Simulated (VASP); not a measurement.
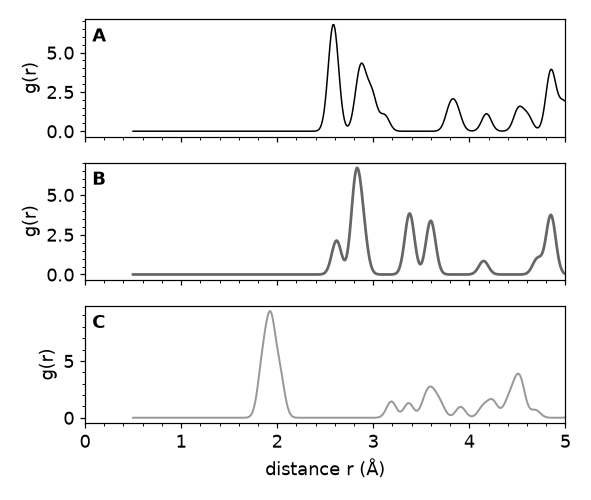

Calculated partial radial distribution functions of Al2O3, each distance broadened by a Gaussian of σ = 0.05 Å. Structure used: the end point of a relaxation with VASP 6.6.1, VASP Kohn-Sham DFT of a periodic cell, PBE, VASP PAW PBE potentials, minimal.

```yaml
crystal:
  lattice:
    - [4.84831, 0.00000, 0.00000]
    - [-2.42415, 4.19876, 0.00000]
    - [0.00000, 0.00000, 13.55401]
  atoms:
    - { symbol: Al, position: [0.66667, 0.33333, 0.02680] }
    - { symbol: Al, position: [0.00000, 0.00000, 0.30653] }
    - { symbol: Al, position: [0.33333, 0.66667, 0.16667] }
    - { symbol: Al, position: [0.00000, 0.00000, 0.00000] }
    - { symbol: O, position: [0.03293, 0.35433, 0.07485] }
    - { symbol: O, position: [0.02100, 0.65474, 0.25849] }
    - { symbol: O, position: [0.34526, 0.36626, 0.25849] }
    - { symbol: O, position: [0.32140, 0.96707, 0.07485] }
    - { symbol: O, position: [0.64567, 0.67860, 0.07485] }
    - { symbol: O, position: [0.63374, 0.97900, 0.25849] }
    - { symbol: Al, position: [0.33333, 0.66667, 0.36014] }
    - { symbol: Al, position: [0.66667, 0.33333, 0.63986] }
    - { symbol: Al, position: [0.00000, 0.00000, 0.50000] }
    - { symbol: Al, position: [0.66667, 0.33333, 0.33333] }
    - { symbol: O, position: [0.69960, 0.68767, 0.40818] }
    - { symbol: O, position: [0.68767, 0.98807, 0.59182] }
    - { symbol: O, position: [0.01193, 0.69960, 0.59182] }
    - { symbol: O, position: [0.98807, 0.30040, 0.40818] }
    - { symbol: O, position: [0.31233, 0.01193, 0.40818] }
    - { symbol: O, position: [0.30040, 0.31233, 0.59182] }
    - { symbol: Al, position: [0.00000, 0.00000, 0.69347] }
    - { symbol: Al, position: [0.33333, 0.66667, 0.97320] }
    - { symbol: Al, position: [0.66667, 0.33333, 0.83333] }
    - { symbol: Al, position: [0.33333, 0.66667, 0.66667] }
    - { symbol: O, position: [0.36626, 0.02100, 0.74151] }
    - { symbol: O, position: [0.35433, 0.32140, 0.92515] }
    - { symbol: O, position: [0.67860, 0.03293, 0.92515] }
    - { symbol: O, position: [0.65474, 0.63374, 0.74151] }
    - { symbol: O, position: [0.97900, 0.34526, 0.74151] }
    - { symbol: O, position: [0.96707, 0.64567, 0.92515] }
```

> The panels are unlabelled. Name the pair for each.

panel A is O–O (first distance 2.57–2.61 Å); panel B is Al–Al (first distance 2.62 Å); panel C is Al–O (first distance 1.85 Å).

> Tabulate the first and second shells, merging distances less than 0.12 Å apart and averaging over sites.

```tsv
pair	first shell (Å)	neighbours in it	second shell (Å)	neighbours in the second
O–O	2.57–2.61	5 O per O	2.85–2.99	6
Al–Al	2.62	1 Al per Al	2.82–2.89	4.5
Al–O	1.85–2.03	6 O per Al	3.19	1.5
```

Timing: the PBE cell relaxation behind this (10 atoms in its input) took 6.8 min of wall time on one MPI rank of Intel Xeon 6975P-C (Granite Rapids). Launch command: `mpirun -np 1 vasp_std > vasp.out`. The host was shared with other jobs.
